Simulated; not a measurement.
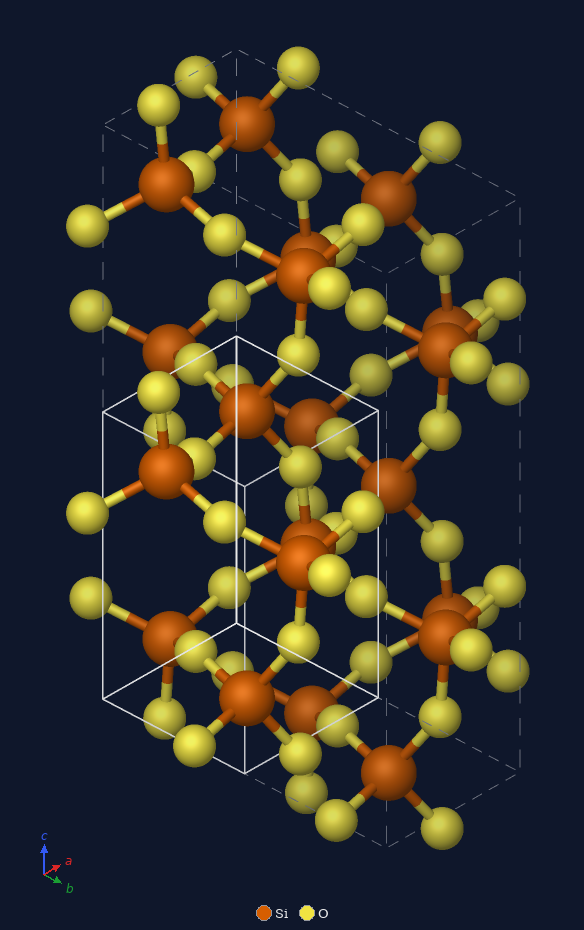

Drawn in the ball-and-stick manner and seen from a general direction. The solid box is one conventional unit cell, and 1×2×2 cells are shown. Some neighbours outside the box are added. Cell: a = 5.017 Å, b = 5.017 Å, c = 5.511 Å, α = 90.00°, β = 90.00°, γ = 120.00°.

Describe the crystal.

Its composition is SiO$_{2}$. Space group P3_221 (No. 154), lattice primitive hexagonal. Cell content 3 Si, 6 O; Z = 3. The Si atoms are each bonded to four O in a tetrahedral arrangement at about 1.6 Å. Around each O lie two Si in a bent arrangement at about 1.6 Å. The bonds build a three-dimensional framework.

The cell started as a structure as deposited in the Crystallography Open Database, with elements exchanged, so it need not be a known form of the compound. Cell shown after relaxation with DFT PBE, scalar-relativistic, plane waves, PAW.

Run time: the PBE cell relaxation behind this (9 atoms in its input) took 8.3 s (wall time) on 2 threads of Arm Neoverse V2, with a peak memory of 0.37 GiB. The host was shared, so the time is rough. The program was a development build.
